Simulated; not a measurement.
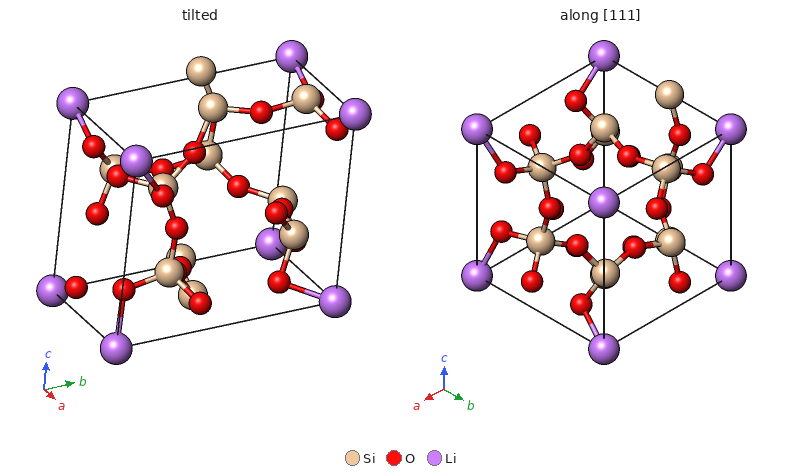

An orthographic ball-and-stick view of the structure, slightly off an axis and along [111]. The wireframe shows the simulation cell. Cell: a = 7.567 Å, b = 7.567 Å, c = 7.567 Å, α = 71.51°, β = 71.51°, γ = 71.51°.

Describe the arrangement of the atoms.

This is LiSi$_{9}$O$_{18}$. All rotations and mirrors are lost; the group is P1. Cell content 1 Li, 9 Si, 18 O; Z = 1. Each Si atom is coordinated by four O in a distorted tetrahedral arrangement at about 1.6 to 1.7 Å. Each Li has four O at about 2.0 Å. The bonds build a three-dimensional framework.

The cell started as a structure listed in the Materials Project, repeated into a supercell with a point defect put in. The atoms were relaxed in a fixed cell with DFT PBE, scalar-relativistic, plane waves, PAW.

The PBE relaxation behind this (28 atoms in its input) took 4.5 min of wall time on 4 threads of Arm Neoverse V2, with a peak memory of 1.1 GiB. The host was shared with other jobs. The program was a development build.
